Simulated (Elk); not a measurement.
Program: Elk.

```
tasks
  0
  110
  115
  15

xctype
  20

rgkmax
  8.0

gmaxvr
  16.0

lmaxapw
  10

lmaxo
  7

lmaxi
  3

nrmtscf
  2.0

nempty
  8

epspot
  1e-06

epsengy
  1e-05

maxscl
  120

hmaxvr
  6.0

lradstp
  4

swidth
  0.001

reducebf
  0.5

spinpol
  .true.

tforce
  .true.

ptnucl
  .false.

sppath
  './'

avec
  0.00000000000 6.07191034288 6.07191034288
  6.07191034288 0.00000000000 6.07191034288
  6.07191034288 6.07191034288 0.00000000000

atoms
  2
  'Ce.in'
  1
  0.000000000000 0.000000000000 0.000000000000   0.000 0.000 -0.500
  'Te.in'
  1
  0.500000000000 0.500000000000 0.500000000000   0.000 0.000 0.000

ngridk
  9 9 9
```

The run: CeTe (Fm-3m, 2 atoms in the cell), by DFT, PBE, all-electron APW+lo, Dirac cores, scalar-relativistic bands in Elk; R·Gmax 8, smearing of 0.027 eV, 9×9×9 k-mesh, collinear spins.

### Will this run converge, and how?

It did not converge: it stopped after 120 loops. The potential change stalls around 7 × 10⁻⁴ from about step 16 on.

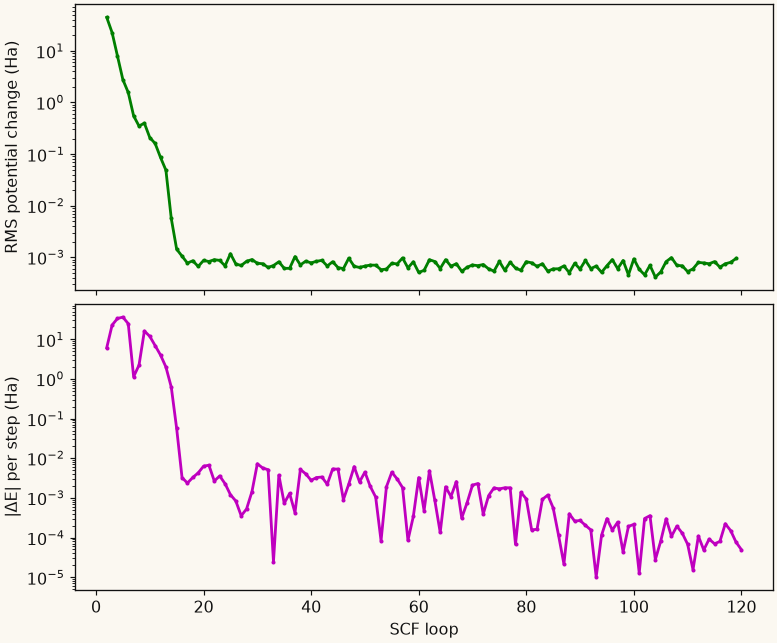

SCF loops of a calculation: RMS potential change, step-to-step change of the total energy. The target for the potential change is 10⁻⁶ Ha, and the program also tests an averaged energy change.

The Elk run behind this (2 atoms in its input) lasted 14 min of wall time on one thread (processor not recorded).
